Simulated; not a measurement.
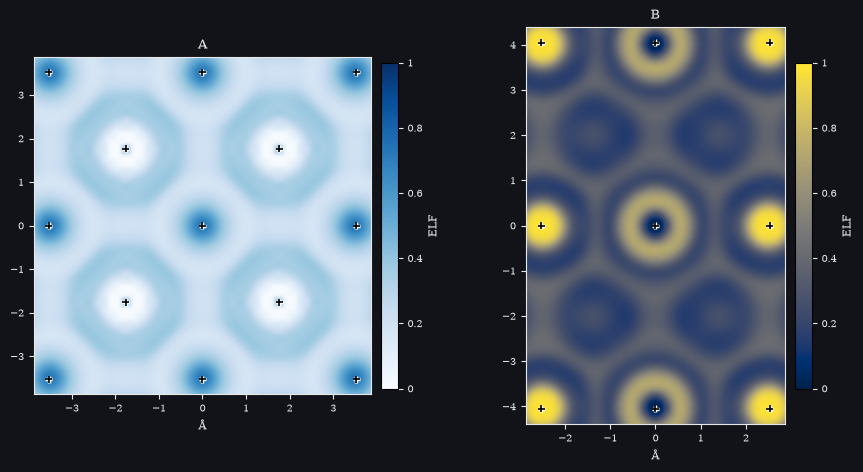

The ELF of 2 systems, each on a plane through atoms (crosses mark nuclei in the plane).

These are results of DFT PBEsol, scalar-relativistic, plane waves, PAW, not measurements.

System 1: Co₃W, the (100) plane of the conventional cell. Space group P6₃/mmc; spin-polarised.

```xyz
8
Lattice="5.0457 0.0000 0.0000 -2.5229 4.3697 0.0000 0.0000 0.0000 4.0451" Properties=species:S:1:pos:R:3 pbc="T T T"
Co    2.5229    2.9560    1.0113
Co   -1.2986    3.6629    3.0338
Co    1.2243    0.7068    1.0113
Co    0.0000    1.4137    3.0338
Co    3.8214    0.7068    1.0113
Co    1.2986    3.6629    3.0338
W     0.0000    2.9132    1.0113
W     2.5229    1.4566    3.0338
```

System 2: Ni₃Ge, the (100) plane of the conventional cell. Space group Pm-3m; a cell that goes back to a database of computed crystals (as listed there, or changed since), not necessarily the ambient phase; computed without spin polarisation.

```yaml
crystal:
  lattice:
    - [3.52491, 0.00000, 0.00000]
    - [0.00000, 3.52491, 0.00000]
    - [0.00000, 0.00000, 3.52491]
  atoms:
    - { symbol: Ni, position: [0.50000, 0.00000, 0.50000] }
    - { symbol: Ni, position: [0.00000, 0.50000, 0.50000] }
    - { symbol: Ni, position: [0.50000, 0.50000, 0.00000] }
    - { symbol: Ge, position: [0.00000, 0.00000, 0.00000] }
```

### Match each panel to its system.

Panel A is system 2, Ni₃Ge: the plane holds Ni and Ge. Ni–Ge (2.49 Å): the ELF is about 0.35 at the midpoint. Panel B is system 1, Co₃W: the plane holds Co and W. Co–W (2.52 Å): the ELF is about 0.30 at the midpoint: no localised pair shows between them.

Cost: of two timed runs behind this (PBEsol cell relaxation; inputs of 4 to 8 atoms), the shorter took 59 s of wall time and the longer 2.4 min, on 1 to 2 threads of Arm Neoverse N1 or Intel Xeon 6975P-C (Granite Rapids). Launch command of the longer: `dft run input.yaml --threads 2 --pin off --max-ram 5120MiB --backend cpu --events-out ev --progress --plain --runs-dir out`. The hosts were shared with other jobs. The program was a development build.
